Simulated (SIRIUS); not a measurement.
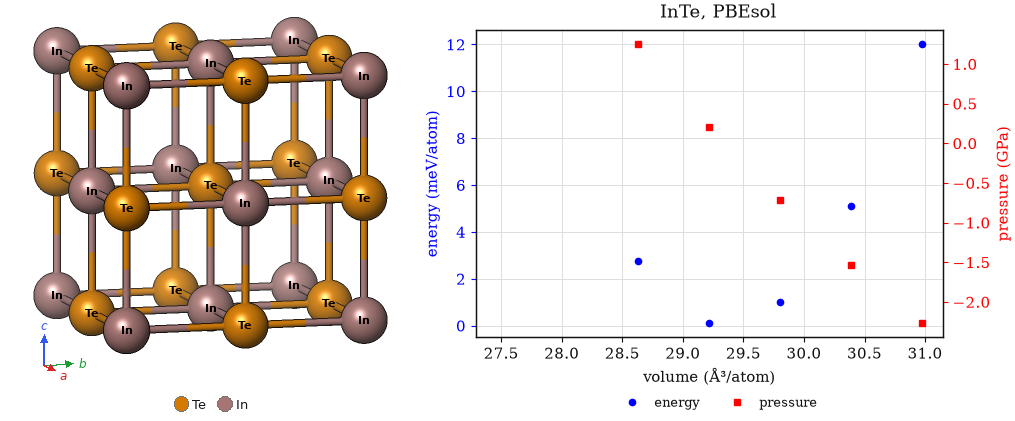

The picture above shows the energy and pressure against volume for InTe, space group Fm-3m (No. 225). The conventional cell is drawn beside the plot.

Cell as given: a = 4.356 Å, b = 4.356 Å, c = 4.356 Å, α = 60.00°, β = 60.00°, γ = 60.00°; 2 atoms.

Calculation (SIRIUS 7.10.0): plane-wave DFT, no spin polarisation; energies at scaled volumes of the given cell, shape and fractions fixed, counted from the fit's minimum, third-order Birch-Murnaghan fit. Level: PBEsol.

- k mesh: 8×8×8
- occupations: Fermi–Dirac
- smearing width: 0.05 eV
- potentials: dojo sr pbesol 0.4.1 standard
- wave cutoff: 1102 eV
- density cutoff: 4408 eV

The points at volume 27.46 Å³/atom and 28.05 Å³/atom are left out of the plot. What values does the calculation give there?

```json
{"volume (Å³/atom)": "27.46", "energy (meV/atom)": "20.77", "pressure (GPa)": "3.76"}
{"volume (Å³/atom)": "28.05", "energy (meV/atom)": "9.48", "pressure (GPa)": "2.42"}
```

A run of the PBEsol equation of state behind this (2 atoms in its input) needed 7.6 min (wall time) on one thread of Arm Neoverse V2. The host was shared with other jobs, which can slow a run.
